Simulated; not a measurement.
# Si8O15 (charge −2): nudged elastic band (part 1 of 3)

The run: nudged elastic band of Si8O15 (defect cell, 23 atoms in the cell, total charge −2). Method and program: DFT PBEsol, scalar-relativistic, plane waves, PAW, PAW set soft_1, no spin polarisation.

The structure derives from an entry of the Crystallography Open Database. The run did not end well. It belongs to a series of runs on one base structure; here: band between the two ends.

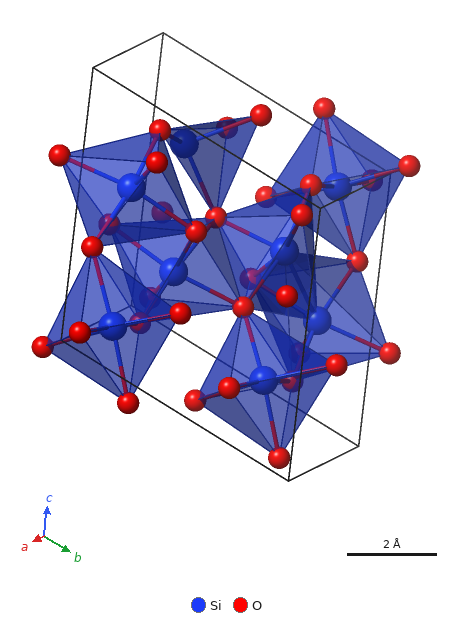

The input geometry (polyhedral view of the reduced cell, seen slightly off an axis; polyhedra are completed across the faces of the cell). An atom can appear more than once, as a periodic image.

What the run reported

```json
{"quantity": "outcome", "value": "not converged"}
{"quantity": "highest image above the start (band not converged)", "value": "3.054 eV"}
{"quantity": "highest image above the end", "value": "3.054 eV"}
{"quantity": "hardware", "value": "2 threads of Intel Xeon (Sapphire Rapids), 192 GiB of memory available, shared host"}
{"quantity": "wall time", "value": "27 min (CPU time 46 min)"}
{"quantity": "peak memory", "value": "1.4 GiB"}
```

The run did not converge: “NEB band did not converge after 38 iterations: max|band force component| = 7.53e-1 eV/Å (threshold 5.0e-2); raise `neb.max_iterations` in a new run, which can start from the last band evaluated (`neb.initial_path`, with `crystal.atoms` and `neb.final_atoms` set to its first and last images), add images, or start from endpoints closer to local minima …” Its last values aren't those of a finished run. Warnings of the run: the PAW datasets were made with another functional.

The input
```yaml
crystal:
  lattice:
    - [0.0, 5.0462, 4.4946]
    - [4.097, 0.0, 4.4946]
    - [4.097, 5.0462, 0.0]
  atoms:
    - { symbol: Si, position: [0.18747409, 0.06495233, 0.95196592] }
    - { symbol: Si, position: [0.30663365, 0.44844956, 0.04567802] }
    - { symbol: Si, position: [0.80335823, 0.94573324, 0.05399861] }
    - { symbol: Si, position: [0.20338348, 0.04203756, 0.45597191] }
    - { symbol: O, position: [0.43632676, 0.51861872, 0.172748] }
    - { symbol: O, position: [0.27307312, 0.11717229, 0.62296584] }
    - { symbol: O, position: [0.38321295, 0.72095504, 0.50184705] }
    - { symbol: O, position: [0.4697599, 0.11438466, 0.15638787] }
    - { symbol: O, position: [0.08876558, 0.97703221, 0.30111851] }
    - { symbol: O, position: [0.22122775, 0.34698373, 0.91156987] }
    - { symbol: O, position: [0.1326806, 0.78034247, 0.99173583] }
    - { symbol: O, position: [0.03851491, 0.3815303, 0.35760356] }
    - { symbol: Si, position: [0.70297248, 0.54185222, 0.44392467] }
    - { symbol: Si, position: [0.78714336, 0.93544385, 0.5721267] }
    - { symbol: Si, position: [0.2810683, 0.47835271, 0.52338901] }
    - { symbol: Si, position: [0.71670183, 0.57673819, 0.9064607] }
    - { symbol: O, position: [0.9041905, 0.00406944, 0.72360727] }
    - { symbol: O, position: [0.77320049, 0.65376156, 0.11164624] }
    - { symbol: O, position: [0.86961002, 0.2132386, 0.01109713] }
    - { symbol: O, position: [0.6001303, 0.48118859, 0.76899638] }
    - { symbol: O, position: [0.73996041, 0.8403885, 0.38443628] }
    - { symbol: O, position: [0.63608255, 0.27973819, 0.48187634] }
    - { symbol: O, position: [0.49973257, 0.91321892, 0.86724999] }
total_charge: -2
basis:
  ecutwfc: 420.0
kpoints:
  mp_grid: { grid: [3, 3, 3] }
hamiltonian:
  xc: pbesol
  pseudopotentials: { kind: paw, paw: { folder: soft_1 } }
scf:
  occupations: { method: gaussian, width: 0.02 }
  lower_state_search: "off"
neb:
  images: 5
  f_tol: 0.05
  initial_path: idpp
  max_iterations: 38
  final_atoms:
    - { symbol: Si, position: [0.21999675, 0.02111929, 0.97562069] }
    - { symbol: Si, position: [0.29773137, 0.45737589, 0.04290386] }
    - { symbol: Si, position: [0.79813525, 0.95748125, 0.05489216] }
    - { symbol: Si, position: [0.19443337, 0.05095221, 0.45317966] }
    - { symbol: O, position: [0.41237128, 0.5225099, 0.19767427] }
    - { symbol: O, position: [0.27988055, 0.1524185, 0.58715439] }
    - { symbol: O, position: [0.36832355, 0.7192065, 0.50711772] }
    - { symbol: O, position: [0.46262533, 0.11787949, 0.14120708] }
    - { symbol: O, position: [0.06469338, 0.98077493, 0.32619668] }
    - { symbol: O, position: [0.22803878, 0.38238027, 0.87589596] }
    - { symbol: O, position: [0.11787424, 0.77843403, 0.99701747] }
    - { symbol: O, position: [0.03137992, 0.38505173, 0.34233949] }
    - { symbol: Si, position: [0.6977671, 0.55373895, 0.44482528] }
    - { symbol: Si, position: [0.78400733, 0.92305871, 0.59251153] }
    - { symbol: Si, position: [0.31352777, 0.43462707, 0.54698264] }
    - { symbol: Si, position: [0.71429424, 0.56384985, 0.92658138] }
    - { symbol: O, position: [0.90090227, 0.01833935, 0.72982525] }
    - { symbol: O, position: [0.76120149, 0.65911849, 0.11424002] }
    - { symbol: O, position: [0.86505236, 0.21960801, 0.01696524] }
    - { symbol: O, position: [0.59695065, 0.4954273, 0.77513538] }
    - { symbol: O, position: [0.72782776, 0.84581011, 0.38714958] }
    - { symbol: O, position: [0.63148391, 0.28619011, 0.48773516] }
    - { symbol: O, position: [1.00125135, 0.58629808, 0.63159911] }
  order_check: true
```

Launch command:
```bash
dft run input.yaml --threads 2 --pin off --max-ram 5120MiB --backend cpu --events-out ev --progress --plain --runs-dir out
```

What the program printed
```
Warning: neb: disabling space-group detection — the band's intermediate images generally break the endpoint symmetry, so no spatial operation reduces the k-mesh or symmetrises the density, except that a semilocal band can use its path's symmetry ahead of convergence; time reversal is kept, so that k and −k are solved as one point where they differ and the mesh holds both, and exact exchange and, on two spinor components, a DFT+U term hold to it where the run has them: on two components no moment then forms, and a state that bears one, which a typed moment (crystal.atoms[].spin; refused beside efield: under a hybrid functional) reaches, can lie lower, under hf by electronvolts; crystal.symmetry.detect: false (a key that needs symmetry detection or time reversal refuses this as the deck is read) with time_reversal: false beside it drops time reversal too
Warning: [file] the record states the generating functional pbe (its physics header spells it `PBE`), which answers neither for hamiltonian.xc's functional nor for the pbesol family's — results may be inconsistent (PPs are generated against a specific XC)
Warning: [file] the record states the generating functional pbe (its physics header spells it `PBE`), which answers neither for hamiltonian.xc's functional nor for the pbesol family's — results may be inconsistent (PPs are generated against a specific XC)
Engine: dft, x86_64-unknown-linux-gnu
Pseudopotentials: kind: paw
Pseudopotential: Si, paw, valence charge 4, recommended cutoff 420 eV (normal), [file]
Pseudopotential: O, paw, valence charge 6, recommended cutoff 420 eV (normal), [file]
Functional definition: PBEsol
  exchange = pbesol_x
  correlation = pbesol_c
parallel-image band execution: 2 concurrent image workers
NEB image 0
Crystal: 23 atoms, lattice volume = 185.845 Å³
Basis set: ecut = 420 eV, 3627 PW (Γ), exchange–correlation on 96×90×90 points (8 copies of the dense FFT grid, shifted against one another)
Bands: 85, of which v1, the nominal top of the filled ones, is band 62 counted from 1 (61 counted from 0)
Symmetry: 1 space group operations
k-points: 14 of 27 (time reversal used)
Non-local potential: Si, projectors of the file, l = 0: 2, l = 1: 2, l = 2: 1
Non-local potential: O, projectors of the file, l = 0: 2, l = 1: 2, l = 2: 1
PAW form: soft (Blöchl's): semilocal exchange-correlation on the pseudo side does not see the compensation charge
PAW frozen core: Si, regenerated for the run's functional, and the local potential with it (the file was generated under x = pbe(κ = 0.804, μ = 0.2195149727645171), c = pbe(β = 0.06672455060314922))
PAW frozen core: O, regenerated for the run's functional, and the local potential with it (the file was generated under x = pbe(κ = 0.804, μ = 0.2195149727645171), c = pbe(β = 0.06672455060314922))
PAW one-centre angular grid: Si, 110 points (default); XC on 64 Gauss nodes
PAW one-centre angular grid: O, 110 points (default); XC on 64 Gauss nodes
Initial density: superposition of atomic densities (chi_scale 0.1, normalization cell, long waves kept (reshape's long-wave potential 0.15 eV rms))
Initial wavefunctions: pseudopotential atomic-orbital guess
Functional: x = pbesol(κ = 0.804, μ = 0.12345679012345678), c = pbesol(β = 0.046)
SCF iter   1: F=—  HF=-13380.840827 eV  |F-HF|=—  |Δ(HF+E_count)|=         —  Δρ=9.72e-2  dr2=1.62e1  ethr=3.10e-3  ⟨swp⟩=6.5  Hψ=5570  notcnv=0  defer=139
preconditioner: auto → Resta (q_TF=auto, 2.550 Å⁻¹)  ε∞=3.8  [insulator: Δε(μ)=2.306 eV  Ē_g=18.085 eV  σ=0.020 eV  W_gap=1.00  n_scr=60 (ndim 8)  ℏωp=30.3 eV  f_vac=0.000  D(μ)=0.00/eV (n_scr^D=0)  ε∞_Penn≈3.8]
SCF iter   2: F=—  HF=-13377.432748 eV  |F-HF|=—  |Δ(HF+E_count)|=    3.41e0  Δρ=4.32e-2  dr2=2.78e0  ethr=3.10e-3  ⟨swp⟩=3.0  Hψ=2350  notcnv=0  defer=227
SCF iter   3: F=—  HF=-13376.925637 eV  |F-HF|=—  |Δ(HF+E_count)|=   5.07e-1  Δρ=1.49e-2  dr2=3.37e-1  ethr=2.24e-3  ⟨swp⟩=3.2  Hψ=1286  notcnv=0  defer=227
SCF iter   4: F=—  HF=-13376.874581 eV  |F-HF|=—  |Δ(HF+E_count)|=   5.11e-2  Δρ=2.66e-3  dr2=8.46e-3  ethr=2.72e-4  ⟨swp⟩=4.4  Hψ=2375  notcnv=0  defer=223
SCF iter   5: F=—  HF=-13376.876739 eV  |F-HF|=—  |Δ(HF+E_count)|=   2.16e-3  Δρ=1.44e-3  dr2=2.84e-3  ethr=6.82e-6  ⟨swp⟩=2.0  Hψ=1810  notcnv=0  defer=223
SCF iter   6: F=—  HF=-13376.876179 eV  |F-HF|=—  |Δ(HF+E_count)|=   5.60e-4  Δρ=2.73e-4  dr2=1.21e-4  ethr=2.29e-6  ⟨swp⟩=2.0  Hψ=1691  notcnv=0  defer=223
SCF iter   7: F=—  HF=-13376.876205 eV  |F-HF|=—  |Δ(HF+E_count)|=   2.58e-5  Δρ=7.20e-5  dr2=7.69e-6  ethr=9.73e-8  ⟨swp⟩=2.1  Hψ=1689  notcnv=0  defer=223
SCF iter   8: F=—  HF=-13376.876313 eV  |F-HF|=—  |Δ(HF+E_count)|=   1.08e-4  Δρ=3.66e-5  dr2=1.73e-6  ethr=6.20e-9  ⟨swp⟩=2.0  Hψ=1831  notcnv=0  defer=223
SCF iter   9: F=—  HF=-13376.876313 eV  |F-HF|=—  |Δ(HF+E_count)|=   2.35e-7  Δρ=8.61e-6  dr2=1.09e-7  ethr=1.40e-9  ⟨swp⟩=2.0  Hψ=1761  notcnv=0  defer=223
SCF iter  10: F=-13376.876313 eV  HF=-13376.876313 eV  |F-HF|=4.98e-10  |Δ(HF+E_count)|=   2.52e-8  Δρ=1.91e-6  dr2=6.23e-9  ethr=8.06e-11  ⟨swp⟩=4.0  Hψ=3629  notcnv=0
SCF 1 converged in 10 iterations: F = -13376.876313 eV  dr2 = 6.23e-9
  greatest PAW one-centre occupation: 0.869 electrons in one spin orbital (limit 2), on the O atom at site 22 (counted from 0), in its partial waves of l = 0
NSCF: frozen V_eff on 14 k-points
NEB image 6
SCF iter   1: F=—  HF=-13380.839416 eV  |F-HF|=—  |Δ(HF+E_count)|=         —  Δρ=9.72e-2  dr2=1.62e1  ethr=3.10e-3  ⟨swp⟩=6.6  Hψ=5591  notcnv=0  defer=136
preconditioner: auto → Resta (q_TF=auto, 2.550 Å⁻¹)  ε∞=3.8  [insulator: Δε(μ)=2.307 eV  Ē_g=18.085 eV  σ=0.020 eV  W_gap=1.00  n_scr=60 (ndim 8)  ℏωp=30.3 eV  f_vac=0.000  D(μ)=0.00/eV (n_scr^D=0)  ε∞_Penn≈3.8]
SCF iter   2: F=—  HF=-13377.432028 eV  |F-HF|=—  |Δ(HF+E_count)|=    3.41e0  Δρ=4.32e-2  dr2=2.78e0  ethr=3.10e-3  ⟨swp⟩=3.0  Hψ=2352  notcnv=0  defer=227
SCF iter   3: F=—  HF=-13376.925458 eV  |F-HF|=—  |Δ(HF+E_count)|=   5.07e-1  Δρ=1.49e-2  dr2=3.37e-1  ethr=2.24e-3  ⟨swp⟩=3.2  Hψ=1288  notcnv=0  defer=227
SCF iter   4: F=—  HF=-13376.874547 eV  |F-HF|=—  |Δ(HF+E_count)|=   5.09e-2  Δρ=2.66e-3  dr2=8.47e-3  ethr=2.72e-4  ⟨swp⟩=4.4  Hψ=2376  notcnv=0  defer=223
SCF iter   5: F=—  HF=-13376.876709 eV  |F-HF|=—  |Δ(HF+E_count)|=   2.16e-3  Δρ=1.44e-3  dr2=2.85e-3  ethr=6.83e-6  ⟨swp⟩=2.0  Hψ=1810  notcnv=0  defer=223
SCF iter   6: F=—  HF=-13376.876148 eV  |F-HF|=—  |Δ(HF+E_count)|=   5.61e-4  Δρ=2.73e-4  dr2=1.21e-4  ethr=2.30e-6  ⟨swp⟩=2.0  Hψ=1692  notcnv=0  defer=223
SCF iter   7: F=—  HF=-13376.876169 eV  |F-HF|=—  |Δ(HF+E_count)|=   2.08e-5  Δρ=7.22e-5  dr2=7.73e-6  ethr=9.73e-8  ⟨swp⟩=2.1  Hψ=1693  notcnv=0  defer=223
SCF iter   8: F=—  HF=-13376.876320 eV  |F-HF|=—  |Δ(HF+E_count)|=   1.51e-4  Δρ=3.66e-5  dr2=1.73e-6  ethr=6.23e-9  ⟨swp⟩=2.0  Hψ=1831  notcnv=0  defer=223
SCF iter   9: F=—  HF=-13376.876320 eV  |F-HF|=—  |Δ(HF+E_count)|=   2.36e-7  Δρ=8.65e-6  dr2=1.10e-7  ethr=1.40e-9  ⟨swp⟩=2.0  Hψ=1761  notcnv=0  defer=223
SCF iter  10: F=-13376.876320 eV  HF=-13376.876320 eV  |F-HF|=5.37e-10  |Δ(HF+E_count)|=   2.56e-8  Δρ=1.91e-6  dr2=6.19e-9  ethr=8.06e-11  ⟨swp⟩=4.0  Hψ=3633  notcnv=0
SCF 2 converged in 10 iterations: F = -13376.876320 eV  dr2 = 6.19e-9
NSCF: frozen V_eff on 14 k-points
NEB end point (image 0): max|allowed force component| = 2.297e-2 eV/Å (the criterion of neb.relax_end_points is 1.000e-2)
NEB end point (image 6): max|allowed force component| = 2.189e-2 eV/Å (the criterion of neb.relax_end_points is 1.000e-2)
NEB image 1
Initial density: superposition of atomic densities (chi_scale 0.1, normalization cell, long waves kept (reshape's long-wave potential 0.13 eV rms))
[...]
preconditioner: auto → Resta (q_TF=auto, 2.550 Å⁻¹)  ε∞=3.8  [insulator: Δε(μ)=0.865 eV  Ē_g=18.180 eV  σ=0.020 eV  W_gap=1.00  n_scr=60 (ndim 8)  ℏωp=30.3 eV  f_vac=0.000  D(μ)=0.00/eV (n_scr^D=0)  ε∞_Penn≈3.8]
  greatest PAW one-centre occupation: 0.879 electrons in one spin orbital (limit 2), on the O atom at site 22 (counted from 0), in its partial waves of l = 0
NEB image 2
Initial density: superposition of atomic densities (chi_scale 0.1, normalization cell, long waves kept (reshape's long-wave potential 0.10 eV rms))
preconditioner: auto → Resta (q_TF=auto, 2.550 Å⁻¹)  ε∞=3.8  [insulator: Δε(μ)=1.082 eV  Ē_g=18.267 eV  σ=0.020 eV  W_gap=1.00  n_scr=60 (ndim 8)  ℏωp=30.3 eV  f_vac=0.000  D(μ)=0.00/eV (n_scr^D=0)  ε∞_Penn≈3.8]
  greatest PAW one-centre occupation: 0.886 electrons in one spin orbital (limit 2), on the O atom at site 22 (counted from 0), in its partial waves of l = 0
NEB image 3
Initial density: superposition of atomic densities (chi_scale 0.1, normalization cell, long waves kept (reshape's long-wave potential 0.09 eV rms))
preconditioner: auto → Resta (q_TF=auto, 2.550 Å⁻¹)  ε∞=3.7  [insulator: Δε(μ)=2.725 eV  Ē_g=18.353 eV  σ=0.020 eV  W_gap=1.00  n_scr=60 (ndim 8)  ℏωp=30.3 eV  f_vac=0.000  D(μ)=0.00/eV (n_scr^D=0)  ε∞_Penn≈3.7]
  greatest PAW one-centre occupation: 0.887 electrons in one spin orbital (limit 2), on the O atom at site 22 (counted from 0), in its partial waves of l = 0
NEB image 4
preconditioner: auto → Resta (q_TF=auto, 2.550 Å⁻¹)  ε∞=3.8  [insulator: Δε(μ)=0.769 eV  Ē_g=18.285 eV  σ=0.020 eV  W_gap=1.00  n_scr=60 (ndim 8)  ℏωp=30.3 eV  f_vac=0.000  D(μ)=0.00/eV (n_scr^D=0)  ε∞_Penn≈3.8]
NEB image 5
preconditioner: auto → Resta (q_TF=auto, 2.550 Å⁻¹)  ε∞=3.8  [insulator: Δε(μ)=0.872 eV  Ē_g=18.211 eV  σ=0.020 eV  W_gap=1.00  n_scr=60 (ndim 8)  ℏωp=30.3 eV  f_vac=0.000  D(μ)=0.00/eV (n_scr^D=0)  ε∞_Penn≈3.8]
  greatest PAW one-centre occupation: 0.878 electrons in one spin orbital (limit 2), on the O atom at site 22 (counted from 0), in its partial waves of l = 0
NEB iter   1: max|band force component| = 3.892e0 eV/Å  barrier→ = 4.7890 eV  barrier← = 4.7890 eV  Δτ_max = 0.0805 Å  (70 SCF iters)
```
